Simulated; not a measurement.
A periodic structure is given below.

```cif
data_structure
_symmetry_space_group_name_H-M 'P 1'
_symmetry_Int_Tables_number 1
_cell_length_a 3.1555
_cell_length_b 3.1555
_cell_length_c 3.1555
_cell_angle_alpha 90.000
_cell_angle_beta 90.000
_cell_angle_gamma 90.000
_cell_volume 31.42
loop_
_atom_site_label
_atom_site_type_symbol
_atom_site_fract_x
_atom_site_fract_y
_atom_site_fract_z
_atom_site_occupancy
Ta1 Ta 0.50000 0.50000 0.50000 1
Ru1 Ru 0.00000 0.00000 0.00000 1
```

### What does this file describe?

Formula: TaRu. The symmetry is that of Pm-3m (No. 221), on a primitive cubic lattice. The structure is of the kind named caesium chloride (CsCl, B2) type. Counting shared atoms by their share gives 1 Ta, 1 Ru, or 2 atoms. About every Ta there are eight Ru in a cubic arrangement at 2.73 Å. About every Ru there are eight Ta in a cubic arrangement at 2.73 Å. Not all metal-metal contacts are counted. The bonds build a three-dimensional framework.

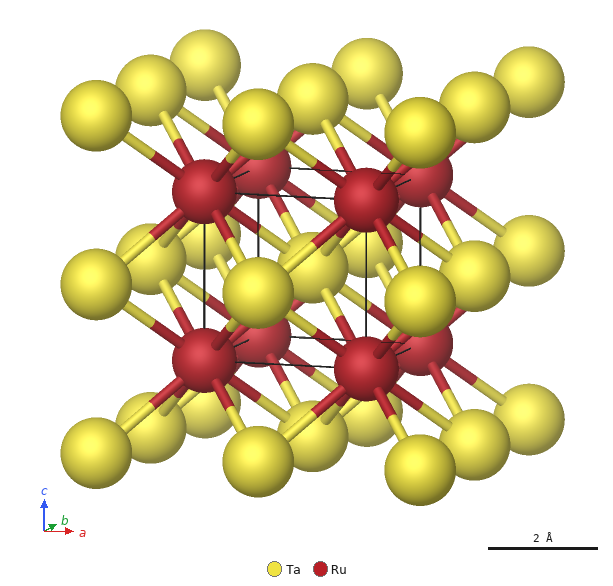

View slightly off an axis, drawn as a ball-and-stick model. One conventional unit cell is framed, with atoms on its boundary repeated. Bonds that leave the box are completed with the atoms at their other ends.

The starting point was a structure as deposited in the Crystallography Open Database. A relaxation with DFT, r2SCAN, PAW with the program's default frozen-core files, scalar-relativistic gave the geometry drawn.

Time and hardware: the run behind this (2 atoms in its input) needed 32 s of wall time on one thread of Arm Neoverse V1. The command was `dft run input.yaml --threads 1 --pin off --max-ram 2048MiB --backend cpu --events-out ev --progress --plain --runs-dir out`. The host was shared, and the program was a development build.
